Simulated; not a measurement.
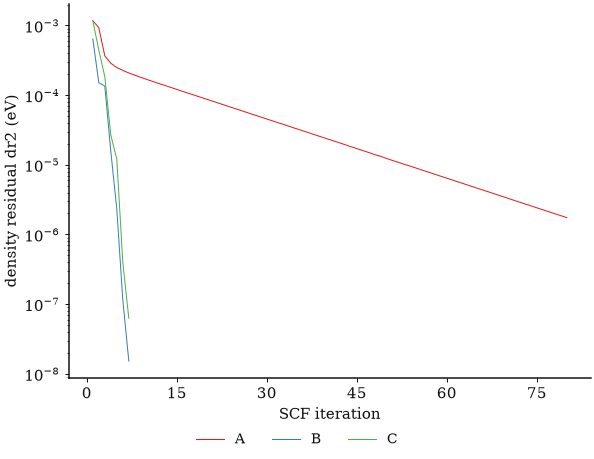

Several SCF runs on one cell, each with SCF settings of its own.
- system: Zn2NCl (Pna2_1, 16 atoms in the cell)
- method: unnamed code, DFT, PBE, PAW, plane waves, scalar-relativistic; cutoff 420 eV, 3×3×4 k-mesh, Gaussian smearing of 0.05 eV
All start from atomic densities corrected by a trained network.
Iteration limit: 80.

A: linear mixing, beta 0.5, no preconditioner
B: Anderson, beta 1.0, backtracking line search
C: Broyden, beta 0.3, history 8, no preconditioner

Question: Which runs converged, and in how many iterations?

Answer: Run B converged in 7 iterations. Run C converged in 7 iterations. Run A stopped unconverged after 80 (slow but unfinished convergence).

The converged runs agree in energy within 1 meV per atom.

Run times: 3 timed runs behind this (inputs of 16 atoms; 1 unconverged or failed) lasted 12 to 80 s of wall time each, on 2 threads of Intel Xeon Platinum 8175M (Skylake/Cascade Lake). The hosts were shared with other jobs. The program was a development build.
